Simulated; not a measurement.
Here is a crystal structure:

```
CELL_PARAMETERS angstrom
3.59226 0.00000 0.00000
-1.79613 3.11099 0.00000
0.00000 0.00000 5.94632
ATOMIC_POSITIONS crystal
Hf 0.00000 0.00000 0.00000
S 0.66667 0.33333 0.75620
S 0.33333 0.66667 0.24380
```

Q: Give a crystallographic description of this input.

A: The formula is HfS$_{2}$. The structure has P-3m1 (No. 164) symmetry and a primitive hexagonal lattice. The prototype is cadmium iodide (CdI₂, 1T) type. It has 3 atoms to the cell (1 Hf, 2 S). Each Hf has six S in an octahedral arrangement at 2.53 Å. About every S there are three Hf in a trigonal pyramidal arrangement at 2.53 Å. Some metal-metal contacts may not be counted. The contacts within bonding distance build HfS2 layers parallel to (001).

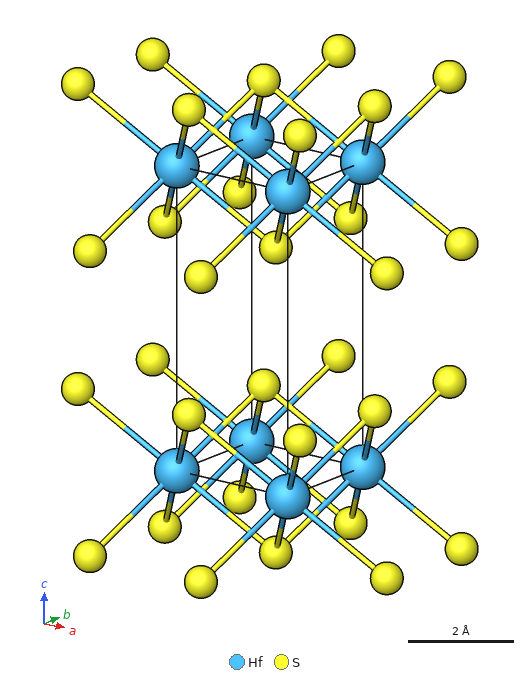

Drawn in the ball-and-stick manner and seen slightly off an axis. The edges of the conventional unit cell are marked. The bonded neighbours beyond the faces are included.

The initial geometry was a structure listed in the Materials Project. Earlier steps of the study may have refined or changed the cell and positions. The program was used for an electronic-structure calculation on it.

The PBEsol single point behind this (3 atoms in its input) needed 2 s (wall time) on one thread of AMD EPYC 9R45 (Zen 5), with a peak memory of 0.46 GiB. The command was `dft run input.yaml --threads 1 --pin off --max-ram 2560MiB --backend cpu --events-out ev --progress --plain --runs-dir out`. The host was shared with other jobs. The program was a development build.
